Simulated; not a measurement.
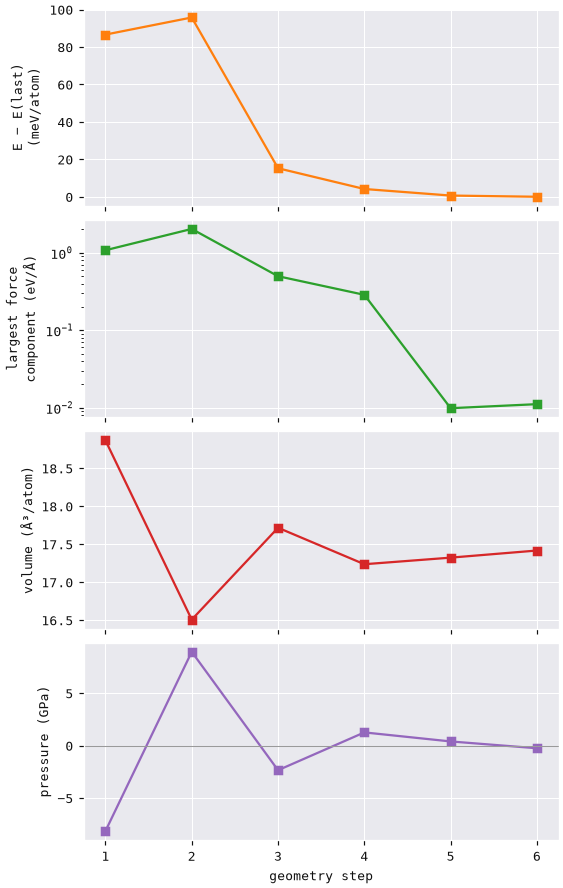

History of a geometry optimisation. The run: Ti2Ag (I4/mmm, 3 atoms in the cell), by DFT PBE, scalar-relativistic, plane waves, PAW; cutoff 420 eV, 8×8×8 k-mesh, Gaussian smearing of 0.1 eV. Atoms and cell relax. A closing SCF on a freshly chosen basis isn't drawn.

The optimisation met its thresholds at geometry 6, counting the start as the first. The energy fell by about 87 meV/atom from the first step to the last. Step 2 went uphill and was rejected by the line search. The largest force component goes from about 1.1 eV/Å at the start to 0.011 eV/Å at the end, with a peak of 2 eV/Å at step 2. The volume shrinks from 18.9 to 17.4 Å³ per atom (−8 %), overshooting to 16.5 at step 2, as the pressure goes from −8.2 GPa to −0.26 GPa.

Timing: the PBE cell relaxation behind this (3 atoms in its input) took 18 s (wall time) on one thread (processor not recorded). The program was a development build.
